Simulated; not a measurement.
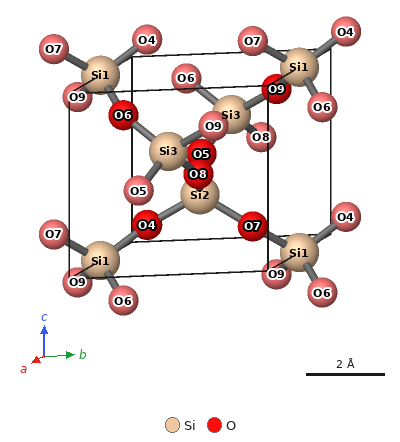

Figure 1. The input geometry of run A (ball-and-stick view of the cell of the calculation, seen slightly off an axis; neighbours outside the cell are drawn fainter; atoms are numbered from 1 in the order of the input). An atom can appear more than once, as a periodic image. Near neighbours in the periodic cell (some may lie outside the picture): Si has 4 O at 1.60 Å; O has 2 Si at 1.60 Å.

# Mending a single-point calculation on SiO₂

System: SiO₂ (P6₂22, 9 atoms in the cell).
Method of run A: DFT, PBE, plane waves, PAW.

The structure derives from an entry of the Crystallography Open Database. Text and figures count atoms from 1; the logs count them from 0 in places.

## Input, run A
```yaml
crystal:
  lattice:
    - [5.2752765614, 0.0, 0.0]
    - [-2.6376382807, 4.5685235142, 0.0]
    - [0.0, 0.0, 4.8970184135]
  atoms:
    - { symbol: Si, position: [0.5, 0.0, 0.0] }
    - { symbol: Si, position: [0.5, 0.5, 0.3333333333] }
    - { symbol: Si, position: [0.0, 0.5, 0.6666666667] }
    - { symbol: O, position: [0.4155, 0.20775, 0.1666666667] }
    - { symbol: O, position: [0.20775, 0.4155, 0.5] }
    - { symbol: O, position: [0.79225, 0.20775, 0.8333333333] }
    - { symbol: O, position: [0.5845, 0.79225, 0.1666666667] }
    - { symbol: O, position: [0.79225, 0.5845, 0.5] }
    - { symbol: O, position: [0.20775, 0.79225, 0.8333333333] }
basis:
  ecutwfc: "30 meV"
kpoints:
  mp_grid: { grid: [6, 6, 6] }
hamiltonian:
  xc: pbe
scf:
  occupations: { method: gaussian, width: 0.05 }
  max_iter: 100
output:
  forces: true
  eigenvalues: true
  stress: true
```

Command:
```bash
dft run input.yaml --threads 4 --pin off --max-ram 9216MiB --backend cpu --events-out ev --progress --plain --runs-dir out
```

Hardware: 4 threads of Arm Neoverse V2, 24 GiB of memory available, shared host.

## Output (run A)
```
Error: inconsistent input (basis.ecutwfc, kpoints): the smallest per-k basis holds n_pw = 0 plane waves (k-point 1, counted from 0 among those solved) but the deck needs at least 25 band(s) per channel, and no run solves more bands than the smallest per-k basis has plane waves; raise basis.ecutwfc until the smallest per-k basis, which caps the automatic band count, holds at least 25 plane waves
```

What went wrong, and how is the input to be mended?

A setting was made wrong on purpose: a cutoff in the wrong unit (`basis.ecutwfc`). The program refused the input: “inconsistent input (basis.ecutwfc, kpoints): the smallest per-k basis holds n_pw = 0 plane waves (k-point 1, counted from 0 among those solved) but the deck needs at least 25 band(s) per channel, and no run solves more bands than the smallest per-k basis has plane waves …”

A run of the same system that converges differs from this input as follows (lines with − go, lines with + come):
```diff
-  ecutwfc: "30 meV"
+  ecutwfc: 420
-  max_iter: 100
```

## Output, shortened to warnings, some set-up lines, iterations and results (run B)
```
Basis set: ecut = 420 eV, 2291 PW (Γ), exchange–correlation on 72×72×72 points (8 copies of the dense FFT grid, shifted against one another)
Symmetry: 12 space group operations
k-points: 28 of 216 (time reversal used)
Initial density: superposition of atomic densities (neutral atoms: chi_scale 0, normalization atom), corrected by the library's trained network
[...]
SCF iter   1: F=—  HF=-5321.564652 eV  |F-HF|=—  |Δ(HF+E_count)|=         —  Δρ=1.65e-3  dr2=1.92e-3  ethr=1.77e-3  ⟨swp⟩=6.6  Hψ=4972  notcnv=0  defer=19
SCF iter   2: F=—  HF=-5321.567198 eV  |F-HF|=—  |Δ(HF+E_count)|=   2.55e-3  Δρ=7.41e-4  dr2=2.31e-4  ethr=4.00e-6  ⟨swp⟩=2.6  Hψ=1988  notcnv=0  defer=50
SCF iter   3: F=—  HF=-5321.567759 eV  |F-HF|=—  |Δ(HF+E_count)|=   5.60e-4  Δρ=2.96e-4  dr2=5.23e-5  ethr=4.81e-7  ⟨swp⟩=3.0  Hψ=1614  notcnv=0  defer=28
SCF iter   4: F=—  HF=-5321.567827 eV  |F-HF|=—  |Δ(HF+E_count)|=   6.87e-5  Δρ=4.40e-5  dr2=2.20e-6  ethr=1.09e-7  ⟨swp⟩=2.0  Hψ=1497  notcnv=0  defer=28
SCF iter   5: F=—  HF=-5321.567832 eV  |F-HF|=—  |Δ(HF+E_count)|=   4.16e-6  Δρ=1.22e-5  dr2=2.00e-7  ethr=4.58e-9  ⟨swp⟩=2.4  Hψ=1486  notcnv=0  defer=28
SCF iter   6: F=-5321.567832 eV  HF=-5321.567832 eV  |F-HF|=7.43e-9  |Δ(HF+E_count)|=   2.33e-7  Δρ=3.36e-6  dr2=9.02e-9  ethr=2.08e-10  ⟨swp⟩=10.2  Hψ=4229  notcnv=0
SCF 1 converged in 6 iterations: F = -5321.567832 eV  dr2 = 9.02e-9
SCF converged after 6 iterations
Free energy (F): -5321.567832 eV
Harris-Foulkes:  -5321.567832 eV  (|F-HF|=7.43e-9)
Internal energy: -5321.567832 eV  (E = F + TS)
E sigma→0 (E₀):  -5321.567832 eV
Fermi energy:    5.087551 eV
--- Per-component energies (eV) ---
  E_band       = -227.190366
  E_kinetic    = 1214.735952
  E_local      = -3123.345071  (includes V_loc(G=0)·N_el)
  E_nonlocal   = 362.621132
  E_hartree    = 1131.706237
  E_xc         = -614.335581
  E_vxc        = -713.262902  (∫ρ·V_xc dr)
  E_paw        = -2495.192942  (= ΣΔE_a)
  E_vpaw       = -231.365799  (= ΣTr[D̂ρ^β])
  E_aug_tail   = 0.015514  (compensation charges beyond the density's cutoff)
  E_ewald      = -1797.773072
  E_smearing   = -0.000000  (= −TS)
  E_closure    = 0.000000  (closes the sum)
  Σ components = -5321.567832   (vs F -5321.567832, Δ=0.00e0)
--- Forces (eV/Å), atoms counted from 1 ---
  atom   1  Si    -0.00000000    -0.00000000    -0.00000000
  atom   2  Si    -0.00000000    -0.00000000    -0.00000000
  atom   3  Si    -0.00000000     0.00000000     0.00000000
  atom   4  O     -0.23566799    -0.13606298     0.00000000
  atom   5  O     -0.00000000    -0.27212596     0.00000000
  atom   6  O      0.23566799    -0.13606298    -0.00000000
  atom   7  O      0.23566799     0.13606298     0.00000000
  atom   8  O      0.00000000     0.27212596     0.00000000
  atom   9  O     -0.23566799     0.13606298    -0.00000000
  max |Σ_I F_I| component: 4.85e-17 eV/Å
--- Stress (GPa, compression-positive) ---
        7.823802      -0.000000       0.000000
       -0.000000       7.823802       0.000000
        0.000000       0.000000      15.144104
  P = ⅓ Tr σ = 10.2639 GPa (102.639 kbar)
```

## The two runs side by side

| quantity | run A | run B |
| --- | --- | --- |
| outcome | refused | converged |
| free energy per atom (eV) | – | −591.2853 |
| gap on the mesh (eV) | – | 5.61 |
| pressure (GPa) | – | 10.26 |
| volume per atom (Å³) | – | 13.11 |
| largest force (eV/Å) | – | 0.272 |
| SCF iterations | – | 6 |
| irreducible k-points | – | 28 |
| plane waves at Γ | – | 2291 |
